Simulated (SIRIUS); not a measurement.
# Energy of MnI₂ along an even scaling of the cell

System: MnI₂ (P-3m1, 3 atoms in the cell).
Method: Kohn-Sham DFT of a periodic cell, PBEsol, dojo-sr-pbesol-0.4.1-standard, spin-polarised (SIRIUS 7.12.0).

The 7 runs differ only in the geometry, by an even scaling of the cell at fixed fractional positions. The structure derives from an entry of the Crystallography Open Database.

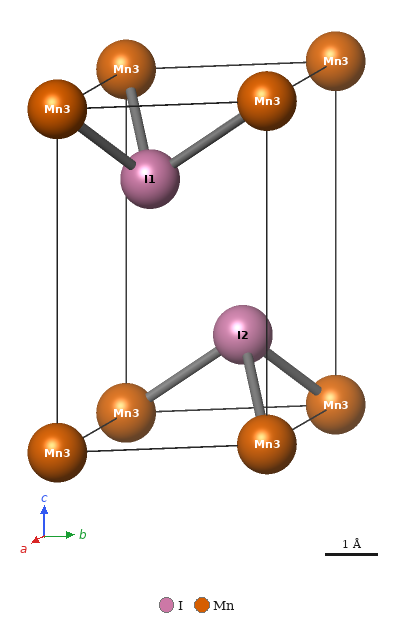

Figure 1. The structure of run 4 (ball-and-stick view of the cell of the calculation, seen slightly off an axis; atoms are numbered from 1 in the order of the input). An atom can appear more than once, as a periodic image.

**Input of run 4**
```
{
  "control": {
    "processing_unit": "cpu",
    "verbosity": 2,
    "num_bands_to_print": 23,
    "print_forces": true,
    "print_stress": true
  },
  "parameters": {
    "electronic_structure_method": "pseudopotential",
    "xc_functionals": ["XC_GGA_X_PBE_SOL", "XC_GGA_C_PBE_SOL"],
    "gk_cutoff": 9.8,
    "pw_cutoff": 19.6,
    "ngridk": [7, 7, 4],
    "shiftk": [0, 0, 0],
    "smearing": "fermi_dirac",
    "smearing_width": 0.0018374661,
    "num_bands": 23,
    "num_mag_dims": 1,
    "num_dft_iter": 100,
    "energy_tol": 1e-08,
    "density_tol": 1e-06
  },
  "iterative_solver": {
    "type": "davidson",
    "min_tolerance": 1e-10
  },
  "mixer": {
    "type": "anderson",
    "beta": 0.5,
    "max_history": 8
  },
  "settings": {
    "tol_ne": 1e-10,
    "pseudo_grid_cutoff": 6.5,
    "smooth_initial_mag": true
  },
  "unit_cell": {
    "lattice_vectors": [
      [1.0, 0.0, 0.0],
      [-0.5, 0.866025403774, 0.0],
      [0.0, 0.0, 1.639423076923]
    ],
    "lattice_vectors_scale": 7.8612606784,
    "atom_coordinate_units": "lattice",
    "atom_types": ["I", "Mn"],
    "atom_files": {
      "Mn": "Mn.json",
      "I": "I.json"
    },
    "atoms": {
      "I": [
        [0.6666666667, 0.3333333333, 0.75, 0.0, 0.0, 0.0],
        [0.3333333333, 0.6666666667, 0.25, 0.0, 0.0, 0.0]
      ],
      "Mn": [
        [0.0, 0.0, 0.0, 0.0, 0.0, 4.0]
      ]
    }
  }
}
```

Command:
```bash
upf_to_json Mn.upf
upf_to_json I.upf
OMP_NUM_THREADS=4 sirius.scf --input=sirius.json --output=out.json --task=0
```

Lattice vectors (Å) and fractional positions of run 4:
```
   4.160000    0.000000    0.000000
  -2.080000    3.602666    0.000000
   0.000000    0.000000    6.820000
I   0.666667  0.333333  0.750000
I   0.333333  0.666667  0.250000
Mn  0.000000  0.000000  0.000000
```

Run 3 has the same physical settings and fractional positions; its lattice vectors (Å) are:
```
   4.132080    0.000000    0.000000
  -2.066040    3.578486    0.000000
   0.000000    0.000000    6.774227
```

**Results, with one run withheld**

```csv
run,volume per atom (Å³),"free energy per atom, from the lowest run given (meV)",pressure (GPa),gap on the mesh (eV)
1,32.026,0.00,−0.52,0.96
2,32.708,3.68,−1.21,1.04
3,33.389,?,?,?
4,34.071,19.09,−2.38,1.19
5,34.752,30.23,−2.86,1.25
6,35.433,43.31,−3.29,1.31
7,36.115,58.10,−3.67,1.36
```

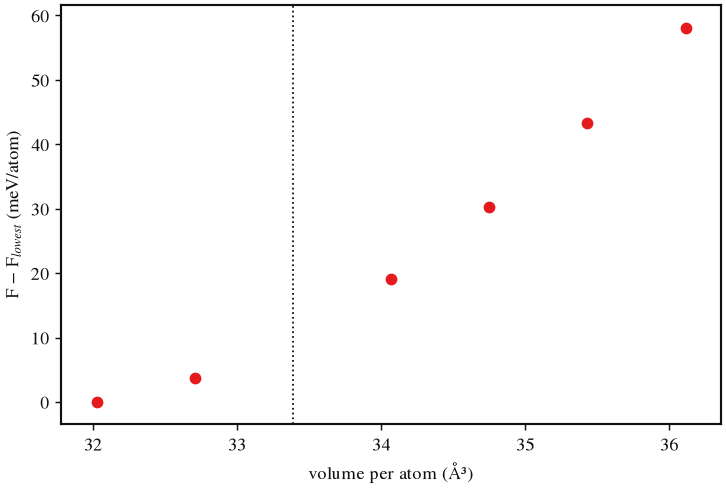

Figure 2. Free energy per atom of the runs given; the dotted line marks run 3.

Fit the runs given and predict run 3.

A cubic polynomial in V^(−2/3) (the Birch–Murnaghan form), fitted to the 6 runs given, misses them by at most 0.01 meV per atom. With x = V^(−2/3) − 0.09503 Å⁻², it reads F = 20.065 − 8142.6 x + 7.8358e+05 x² + 2.8315e+06 x³ (meV per atom). At run 3 it gives 10.14 meV per atom, and the run itself gives 10.15. The slope of the fit gives a pressure −dF/dV of −1.82 GPa there, and the run prints −1.83 GPa. The fit has no minimum inside this range. The gap on the mesh goes, without turning, from 0.96 eV in run 1 to 1.36 eV in run 7; run 3 has 1.12 eV. These are gaps of this functional on this mesh, which can miss the band edges; they aren't the measured gap.

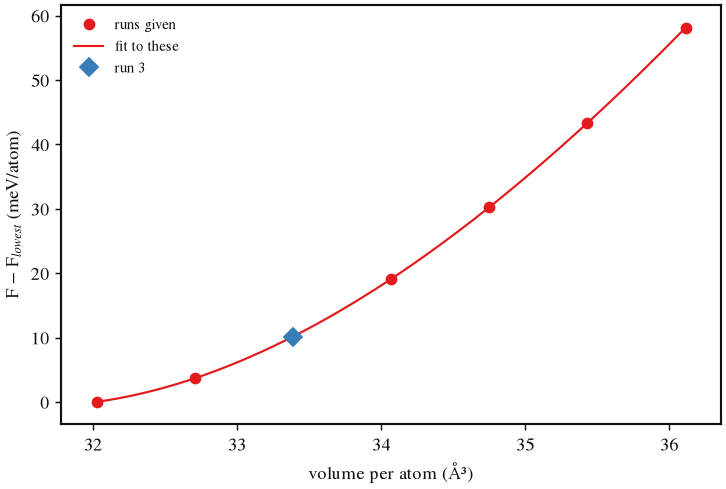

Figure 3. The fit and the withheld run.

**Some lines of the output (run 3)**
```
[...]
[find] Efermi                         :       0.20568427
[find] Total energy                   :    -134.72846858 (Ha),    -269.45693715 (Ry)
[find] Free energy (E-TS)             :    -134.72846862 (Ha),    -269.45693724 (Ry)
[find] band gap (eV)                  :       1.11890183
[find] Efermi                         :       0.20566583
[find] Total energy                   :    -134.72846858 (Ha),    -269.45693716 (Ry)
[find] band gap (eV)                  :       1.11896417
[find] Efermi                         :       0.20566731
[find] band gap (eV)                  :       1.11893832
[find] Efermi                         :       0.20566518
[find] band gap (eV)                  :       1.11894501
[find] Efermi                         :       0.20566547
[find] band gap (eV)                  :       1.11895933
[find] Efermi                         :       0.20566610
```

Time and hardware: 7 timed runs behind this (PBEsol single point; inputs of 3 atoms) needed 99 s to 2 min of wall time each (median 1.8 min), on 4 threads of AMD EPYC 9R45 (Zen 5). The hosts were shared, so the times are rough.
